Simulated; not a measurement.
The structure in question:

```cif
data_structure
_symmetry_space_group_name_H-M 'P m -3 m'
_symmetry_Int_Tables_number 221
_cell_length_a 3.9096
_cell_length_b 3.9096
_cell_length_c 3.9096
_cell_angle_alpha 90.000
_cell_angle_beta 90.000
_cell_angle_gamma 90.000
_cell_volume 59.76
loop_
_atom_site_label
_atom_site_type_symbol
_atom_site_symmetry_multiplicity
_atom_site_Wyckoff_symbol
_atom_site_fract_x
_atom_site_fract_y
_atom_site_fract_z
_atom_site_occupancy
In1 In 1 a 0.00000 0.00000 0.00000 1
Sb1 Sb 1 b 0.50000 0.50000 0.50000 1
```

> Describe what this structure looks like.

The structure is one of InSb. The structure has Pm-3m (No. 221) symmetry and a primitive cubic lattice. It belongs to the family called caesium chloride (CsCl, B2) type. The cell has 2 atoms, namely 1 In, 1 Sb. Each In atom has eight Sb in a cubic arrangement at 3.39 Å around it. Sb is linked to eight In in a cubic arrangement at 3.39 Å. The bonds build a three-dimensional framework.

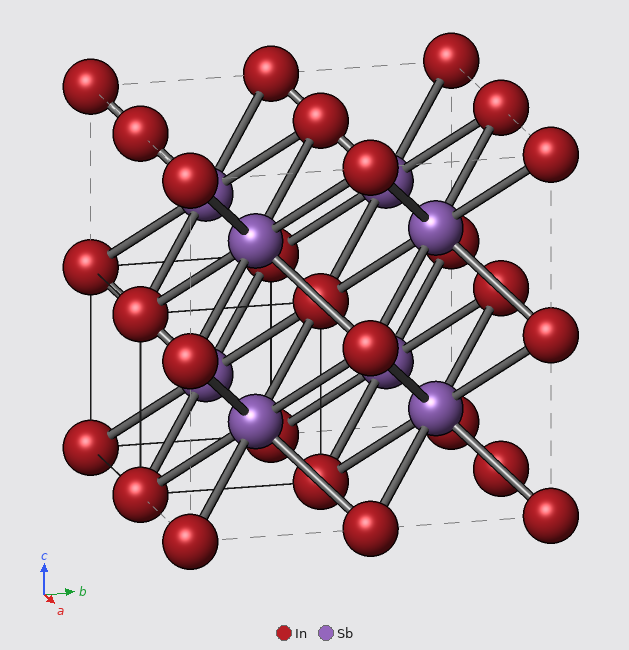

Drawn in the ball-and-stick manner and seen slightly off an axis. Shown are 2×2×2 repeats of the conventional unit cell, one of them outlined in solid lines.

The cell started as a structure listed in the Materials Project. The cell was then strained or its atoms displaced on purpose. The program was used for an electronic-structure calculation on it.

At this level of theory the cell isn't at rest (stretched, at -6 GPa), so its distances can differ from those at equilibrium, the more so the softer the solid.

Time and hardware: the PBEsol single point behind this (2 atoms in its input) took 8.5 s of wall time on one thread (processor not recorded). The program was a development build.
